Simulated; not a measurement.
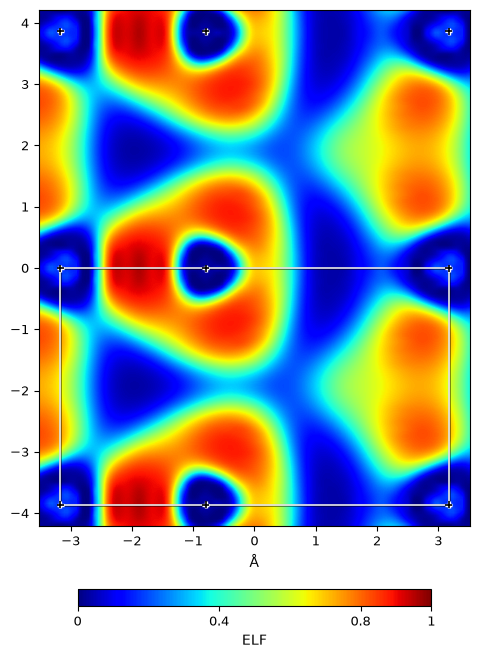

The ELF on a plane through atoms (crosses mark nuclei in the plane).

All numbers below come from DFT PBEsol, scalar-relativistic, plane waves, PAW.

Candidates:
A. Al₁₆SiP₁₄ (cell with a defect), a = 7.72 Å, b = 7.72 Å, c = 12.68 Å, α = 90.00°, β = 90.00°, γ = 120.00°. 
B. AlP, a = 3.86 Å, b = 3.86 Å, c = 6.34 Å, α = 90.00°, β = 90.00°, γ = 120.00°. Space group P6₃mc; a cell that goes back to a database of computed crystals (as listed there, or changed since), not necessarily the ambient phase.

Q: Which candidate gave the map?

A: Candidate B: AlP on the (11̄0) plane of the conventional cell, which holds Al and P. Al–P (2.38 Å): the ELF peaks at about 0.95 between the atoms; localised, covalent bonding.

Timing: of two timed runs behind this, the shorter needed 9.2 s of wall time and the longer 63 s, on 4 threads of Intel Xeon Platinum 8259CL (Skylake/Cascade Lake). Shared hosts; development build.
